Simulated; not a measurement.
# Ge (Imma): a series of runs

Aim: see how the results for Ge move with the level of theory and the settings. Levels: BLYP, r2SCAN. Tasks: band structure.

Program: an electronic-structure code. These are calculated values, not measurements. Logs are shortened: lines on timing, memory, paths and dates and some standing lists are left out, and cuts for length are marked.

### 1 The crystal as given

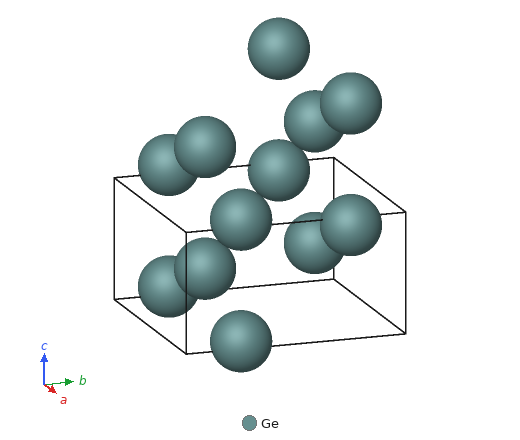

The structure, seen slightly off an axis (germanium teal).

This isn't the form of Ge at room conditions, which is diamond.

### 2 Band structure, BLYP

The input, input.yaml:

```yaml
crystal:
  lattice:
    - [-2.495898, 2.650863, 1.436947]
    - [2.495898, -2.650863, 1.436947]
    - [2.495898, 2.650863, -1.436947]
  atoms:
    - { symbol: Ge, position: [0.314057, 0.064057, 0.25] }
    - { symbol: Ge, position: [0.685943, 0.935943, 0.75] }
hamiltonian:
  xc: blyp
  pseudopotentials: { kind: paw }
kpoints:
  mp_grid: { grid: [11, 11, 11] }
  band_path:
    path:
      - [[0.0, 0.0, 0.0], [0.3234593264, 0.3234593264, -0.3234593264], [0.2950845098, 0.3518341431, -0.2950845098], [0.0, 0.5, 0.0], [0.25, 0.25, 0.25], [0.5, 0.0, 0.0], [0.6765406736, -0.3234593264, 0.3234593264], [0.5, -0.5, 0.5], [0.0, 0.0, 0.0], [-0.4716251834, 0.4716251834, 0.4716251834], [0.0, 0.0, 0.5], [0.25, 0.25, 0.25]]
      - [[-0.2950845098, 0.6481658569, 0.2950845098], [-0.4716251834, 0.4716251834, 0.4716251834]]
      - [[0.4716251834, -0.4716251834, 0.5283748166], [0.5, -0.5, 0.5]]
    npoints: 14
scf:
  occupations: { method: fermi_dirac, width: 0.05 }
  n_extra_bands: 6
output:
  forces: true
  stress: true
  eigenvalues: true
  fatbands: true
```

Potentials or basis: built-in PAW.

The run is started by

```sh
> dft run input.yaml --threads 2 --pin off --max-ram 5632MiB --backend cpu --events-out ev --progress --plain --runs-dir out
```

The program printed:

```text
Warning: RAYON_NUM_THREADS=2 ignored (pool sized by the plan → 2); use --threads N
scf.n_extra_bands = 6 over 14 filled bands (N_el = 28.0): the run solves 20 bands
Engine: dft, x86_64-unknown-linux-gnu
Pseudopotentials: kind: paw
Pseudopotential: Ge, paw, valence charge 14, recommended cutoff 420 eV (normal), Ge.paw
Functional definition: BLYP
  parameter beta = 0.0042
  parameter a = 0.04918
  parameter b = 0.132
  parameter c = 0.2533
  parameter d = 0.349
  exchange = b88_x(beta = beta)
  correlation = lyp_c(a = a, b = b, c = c, d = d)
Crystal: 2 atoms, lattice volume = 38.029 Å³
Basis set: ecut = 420 eV, 765 PW (Γ), exchange–correlation on 54×54×54 points (8 copies of the dense FFT grid, shifted against one another)
Bands: 20, of which v1, the nominal top of the filled ones, is band 14 counted from 1 (13 counted from 0)
Symmetry: 8 space group operations
Space group: Imma (ITA 74), of the structure as read, at distance tolerance 3.4e-5 Å
k-points: 216 of 1331
Non-local potential: Ge, projectors of the file, l = 0: 2, l = 1: 2, l = 2: 3, l = 3: 1
PAW form: soft (Blöchl's): semilocal exchange-correlation on the pseudo side does not see the compensation charge
PAW frozen core: Ge, regenerated for the run's functional, and the local potential with it (the file was generated under x = pbe(κ = 0.804, μ = 0.2195149727645171), c = pbe(β = 0.06672455060314922))
PAW one-centre angular grid: Ge, 590 points (default); XC on 64 Gauss nodes
Initial density: superposition of atomic densities (neutral atoms: chi_scale 0, normalization atom), corrected by the library's trained network
Initial wavefunctions: pseudopotential atomic-orbital guess
Functional: x = b88, c = lyp
SCF iter   1: F=—  HF=-8609.580013 eV  |F-HF|=—  |Δ(HF+E_count)|=         —  Δρ=8.57e-3  dr2=2.41e-2  ethr=1.77e-3  ⟨swp⟩=5.8  Hψ=20118  notcnv=0  defer=64
preconditioner: auto → Kerker (q_TF=auto, 2.593 Å⁻¹)  [metal: Δε(μ)=0.019 eV  Ē_g=25.541 eV  σ=0.050 eV  W_gap=0.09  n_scr=16 (ndim 8)  ℏωp=31.9 eV  f_vac=0.000  D(μ)=0.85/eV (n_scr^D=4)]
SCF iter   2: F=—  HF=-8609.575126 eV  |F-HF|=—  |Δ(HF+E_count)|=   4.89e-3  Δρ=5.57e-3  dr2=1.15e-2  ethr=8.60e-5  ⟨swp⟩=1.1  Hψ=6062  notcnv=0  defer=96
SCF iter   3: F=—  HF=-8609.571994 eV  |F-HF|=—  |Δ(HF+E_count)|=   3.13e-3  Δρ=1.06e-3  dr2=2.75e-4  ethr=4.11e-5  ⟨swp⟩=2.0  Hψ=5945  notcnv=0  defer=96
SCF iter   4: F=—  HF=-8609.572172 eV  |F-HF|=—  |Δ(HF+E_count)|=   1.78e-4  Δρ=7.64e-4  dr2=9.87e-5  ethr=9.82e-7  ⟨swp⟩=2.0  Hψ=7116  notcnv=0  defer=96
SCF iter   5: F=—  HF=-8609.571983 eV  |F-HF|=—  |Δ(HF+E_count)|=   1.89e-4  Δρ=1.49e-4  dr2=5.38e-6  ethr=3.52e-7  ⟨swp⟩=2.0  Hψ=7109  notcnv=0  defer=96
SCF iter   6: F=—  HF=-8609.571985 eV  |F-HF|=—  |Δ(HF+E_count)|=   2.19e-6  Δρ=4.60e-5  dr2=6.31e-7  ethr=1.92e-8  ⟨swp⟩=2.0  Hψ=7088  notcnv=0  defer=96
SCF iter   7: F=-8609.571986 eV  HF=-8609.571986 eV  |F-HF|=6.04e-9  |Δ(HF+E_count)|=   3.76e-7  Δρ=5.16e-6  dr2=8.14e-9  ethr=3.57e-10  ⟨swp⟩=7.3  Hψ=18252  notcnv=0
SCF 1 converged in 7 iterations: F = -8609.571986 eV  dr2 = 8.14e-9
NSCF: frozen V_eff on 185 k-points
SCF converged after 7 iterations
Free energy (F): -8609.571986 eV
Harris-Foulkes:  -8609.571986 eV  (|F-HF|=6.04e-9)
Internal energy: -8609.565220 eV  (E = F + TS)
E sigma→0 (E₀):  -8609.568603 eV
Entropy (-TS):   -0.006765 eV (-3.383 meV/atom)
Fermi energy:    11.263392 eV
--- Per-component energies (eV) ---
  E_band       = -221.432832
  E_kinetic    = 223.408167
  E_local      = -4325.393067  (includes V_loc(G=0)·N_el)
  E_nonlocal   = 823.553988
  E_hartree    = 1898.902668
  E_xc         = -149.359515
  E_vxc        = -126.124152  (∫ρ·V_xc dr)
  E_paw        = -4057.577706  (= ΣΔE_a)
  E_vpaw       = -614.683806  (= ΣTr[D̂ρ^β])
  E_aug_tail   = 0.000662  (compensation charges beyond the density's cutoff)
  E_ewald      = -3023.321753
  E_core_change = 0.221336  (= ΣΔE_core)
  E_smearing   = -0.006765  (= −TS)
  E_closure    = -0.000000  (closes the sum)
  Σ components = -8609.571986   (vs F -8609.571986, Δ=0.00e0)
--- Forces (eV/Å), atoms counted from 1 ---
  atom   1  Ge     0.00000000     0.00000000     0.07674441
  atom   2  Ge     0.00000000     0.00000000    -0.07674441
  max |Σ_I F_I| component: 1.39e-17 eV/Å
--- Stress (GPa, compression-positive) ---
        8.647749       0.000000       0.000000
        0.000000       6.549783       0.000000
        0.000000       0.000000       7.072535
  P = ⅓ Tr σ = 7.4234 GPa (74.234 kbar)
--- Band table (eV; the first three rows and the last of 216) ---
  k-point 0: bands = ["-13.5803", "-13.5037", "-13.5019", "-13.4955", "-13.4651", "-13.4278", "-13.3687", "-13.3648", "-13.3350", "-13.2671", "-1.8456", "7.1923", "8.9184", "9.3524", "15.1567", "18.1018", "18.2372", "18.9376", "19.2876", "22.0615"]
  k-point 1: bands = ["-13.5754", "-13.5064", "-13.5029", "-13.4918", "-13.4609", "-13.4258", "-13.3693", "-13.3665", "-13.3375", "-13.2726", "-1.7549", "6.4316", "9.2116", "9.7294", "15.6038", "17.3431", "18.2269", "18.8396", "18.9375", "22.7497"]
  k-point 2: bands = ["-13.5612", "-13.5120", "-13.5055", "-13.4813", "-13.4515", "-13.4201", "-13.3716", "-13.3712", "-13.3450", "-13.2882", "-1.4831", "5.1178", "9.5378", "10.5263", "16.0798", "16.8607", "17.5496", "18.4541", "18.5981", "23.0843"]
  k-point 215: bands = ["-13.5558", "-13.4948", "-13.4645", "-13.4378", "-13.4149", "-13.4073", "-13.3947", "-13.3858", "-13.3721", "-13.3704", "2.0950", "2.5823", "5.6304", "6.2351", "15.6340", "18.2158", "21.5941", "21.8208", "23.5623", "27.1890"]
```

Wall time 7.1 s (2 threads of Intel Xeon at 2.70GHz, shared host); peak memory 0.44 GiB.

What came out:

```
Free energy            : -8609.5720 eV
Pressure               : 7.4 GPa
Largest force          : 0.077 eV/Å
Band gap on the k mesh : none (metal or under the smearing width)
```

Forces in eV/Å, atoms in the order of the input:
```
Ge   0.000  0.000  0.077
Ge   0.000  0.000 -0.077
```

Stress tensor (GPa, compression positive):
```
8.65 0.00 0.00
0.00 6.55 0.00
0.00 0.00 7.07
```

Levels at the corners of the path, in eV from the Fermi level:
```csv
point,band 12,band 13,band 14,band 15,band 16,band 17
Γ,-4.07,-2.34,-1.91,3.89,6.84,6.97
X,-6.72,-3.64,-3.54,-3.18,3.51,5.57
L,-6.75,-3.77,-3.63,-2.84,3.35,5.75
T,-5.85,-3.60,-2.24,-1.79,3.51,3.92
W,-7.13,-4.19,-4.19,3.76,3.76,5.04
R,-7.02,-1.99,-1.56,-0.75,1.67,3.11
X1,-6.72,-3.64,-3.54,-3.18,3.51,5.57
Z,-8.36,-5.68,-5.45,4.33,6.92,10.47
Γ,-4.07,-2.34,-1.91,3.89,6.84,6.97
Y,-8.49,-5.66,-5.27,4.34,6.94,10.41
S,-10.39,0.65,0.65,2.27,2.27,6.64
W,-7.13,-4.19,-4.19,3.76,3.76,5.04
L1,-6.75,-3.77,-3.63,-2.84,3.35,5.75
Y,-8.49,-5.66,-5.27,4.34,6.94,10.41
Y1,-8.49,-5.66,-5.27,4.34,6.94,10.41
Z,-8.36,-5.68,-5.45,4.33,6.92,10.47
```

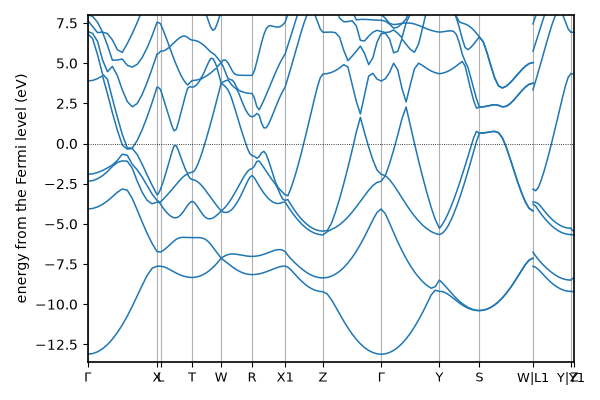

Bands along the path. Deeper bands lie below the picture.

### 3 Band structure, r2SCAN

Edit input.yaml of step 2 so:

```diff
@@ -9,3 +9,3 @@
 hamiltonian:
-  xc: blyp
+  xc: r2scan
   pseudopotentials: { kind: paw }
@@ -26,2 +26,2 @@
   eigenvalues: true
-  fatbands: true
+  fatbands: false
```

Potentials or basis: built-in PAW.

The run is started by

```sh
> dft run input.yaml --threads 2 --pin off --max-ram 5632MiB --backend cpu --events-out ev --progress --plain --runs-dir out
```

Wall time 14 s (2 threads of Intel Xeon at 2.70GHz, shared host); peak memory 0.58 GiB.

The run converged. Its results:

```
Free energy            : -8605.0636 eV
Pressure               : -1.3 GPa
Largest force          : 0.094 eV/Å
Band gap on the k mesh : none (metal or under the smearing width)
```

Forces on the atoms (eV/Å):
```
Ge   0.000  0.000  0.094
Ge   0.000  0.000 -0.094
```

Stress tensor (GPa, compression positive):
```
-0.17  0.00  0.00
 0.00 -2.45  0.00
 0.00  0.00 -1.37
```

Levels at the corners of the path, in eV from the Fermi level:
| point | band 12 | band 13 | band 14 | band 15 | band 16 | band 17 |
| --- | --- | --- | --- | --- | --- | --- |
| Γ | -3.88 | -2.60 | -2.10 | 3.91 | 7.29 | 7.54 |
| X | -6.88 | -3.95 | -3.87 | -3.48 | 3.95 | 5.85 |
| L | -6.92 | -4.11 | -3.93 | -3.11 | 3.76 | 6.07 |
| T | -6.19 | -3.52 | -2.50 | -1.98 | 3.54 | 4.21 |
| W | -7.29 | -4.56 | -4.56 | 4.02 | 4.02 | 5.43 |
| R | -7.30 | -2.01 | -1.70 | -0.88 | 1.63 | 3.38 |
| X1 | -6.88 | -3.95 | -3.87 | -3.48 | 3.95 | 5.85 |
| Z | -8.59 | -6.10 | -5.89 | 4.62 | 7.25 | 11.29 |
| Γ | -3.88 | -2.60 | -2.10 | 3.91 | 7.29 | 7.54 |
| Y | -8.76 | -6.08 | -5.68 | 4.64 | 7.27 | 11.22 |
| S | -10.87 | 0.60 | 0.60 | 2.52 | 2.52 | 7.13 |
| W | -7.29 | -4.56 | -4.56 | 4.02 | 4.02 | 5.43 |
| L1 | -6.92 | -4.11 | -3.93 | -3.11 | 3.76 | 6.07 |
| Y | -8.76 | -6.08 | -5.68 | 4.64 | 7.27 | 11.22 |
| Y1 | -8.76 | -6.08 | -5.68 | 4.64 | 7.27 | 11.22 |
| Z | -8.59 | -6.10 | -5.89 | 4.62 | 7.25 | 11.29 |

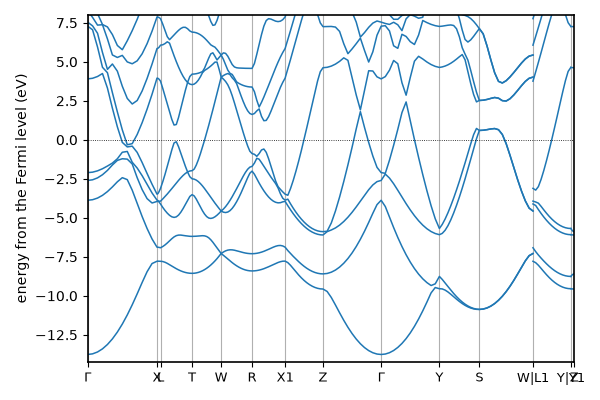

Bands along the path. Deeper bands lie below the picture.
